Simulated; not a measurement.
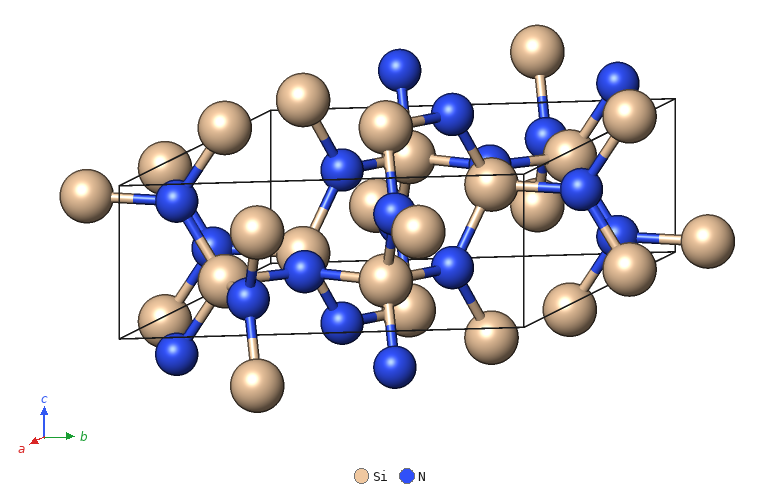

Structure drawing (ball-and-stick), viewed slightly off an axis. Lines trace the edges of the conventional unit cell. Outside the box, the atoms bonded to those within are drawn.

Si₃N₄, space group P6_3/m (No. 176), a = 7.619 Å, b = 7.619 Å, c = 2.911 Å, α = 90.00°, β = 90.00°, γ = 120.00°. The cell started as a structure as deposited in the Crystallography Open Database. Earlier steps of the study, as a rule a relaxation of our own, may have changed the cell and positions, so they can lie some per cent off the listed ones. It went into a calculation with the program.

This one geometry was computed with an electronic-structure code (DFT, plane waves, PAW) at three levels of theory: LDA, PBE+D3(BJ) and r2SCAN.

Question: Which level gives the highest pressure at this volume, and what does that say about its equilibrium volume?

Answer: Highest: PBE+D3(BJ) (0.0 GPa), which points to the largest equilibrium volume. Lowest, with the smallest volume: LDA (-4.7 GPa). Levels within 0.5 GPa of each other can't be told apart.

Question: How does the band gap change with the level of theory?

Answer: LDA: a gap of 4.14 eV, indirect; PBE+D3(BJ): a gap of 4.31 eV, indirect; r2SCAN: a gap of 4.97 eV, indirect.

Question: Collect the results in a table.

Answer:
| level | cutoff (eV) | k-mesh of the run's cell | gap (eV) | pressure (GPa) |
| --- | --- | --- | --- | --- |
| LDA | 420 | 6×6×8 | 4.14 | -4.7 |
| PBE+D3(BJ) | 420 | 6×6×8 | 4.31 | 0.0 |
| r2SCAN | 500 | 6×6×8 | 4.97 | -1.6 |

Gaps are taken on the k-mesh or band path of each run.

Wall-clock times with 14 atoms in the input: PBE+D3(BJ) single point, 48 s; LDA single point, 52 s; r2SCAN single point, 91 s. They ran on 4 threads of Intel Xeon at 2.5 GHz (Skylake/Cascade Lake). Launch command: `dft run input.yaml --threads 4 --pin off --max-ram 10240MiB --backend cpu --events-out ev --progress --plain --runs-dir out`. Each time covers all that its run computed. The hosts were shared, and the program was a development build.
